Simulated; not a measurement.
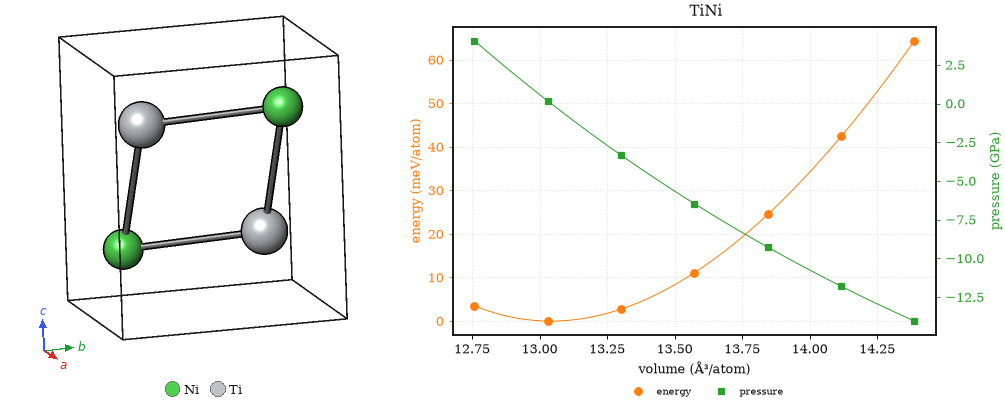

Plotted: energy and pressure against volume for TiNi, space group P-1 (No. 2). The conventional cell is drawn beside the plot.

The given structure:
```
CELL_PARAMETERS angstrom
2.79989 0.00000 0.00000
-0.00131 4.17109 0.00000
-0.45186 -0.00906 4.64906
ATOMIC_POSITIONS crystal
Ni 0.02096 0.24946 0.17805
Ni 0.97904 0.75054 0.82195
Ti 0.56461 0.74955 0.28832
Ti 0.43539 0.25045 0.71168
```

How it was computed, with an electronic-structure code: all-electron LAPW DFT, collinear spins; energies at scaled volumes of the given cell, shape and fractions fixed, counted from the fit's minimum, third-order Birch-Murnaghan fit. Level: PBEsol, collinear spin.

```tsv
setting	value
k mesh	10×7×6
occupations	Fermi–Dirac
smearing width	0.05 eV
potentials	all electron LAPW, scalar relativistic
program settings	basis error eV/atom 0.001
```

### Give the fitted equation-of-state parameters.

A third-order Birch–Murnaghan fit gives V0 = 13.04 Å³/atom, B0 = 176 GPa and B′ = 4.2.

### Read off the course of the pressure.

It falls from 4.05 GPa at volume 12.76 Å³/atom to −14.05 GPa at 14.39 Å³/atom, and changes sign near 13.04 Å³/atom.

Limits of the calculation: the program warns: seeded moment not kept; the atomic fractions, and in a volume scan the shape, are frozen while scaling, which makes layered, chain and framework solids too stiff.

Cost: the PBEsol equation of state behind this (4 atoms in its input) took 13 min on 4 threads of Arm Neoverse V1. The host was shared, so the time is rough. The program was a development build.
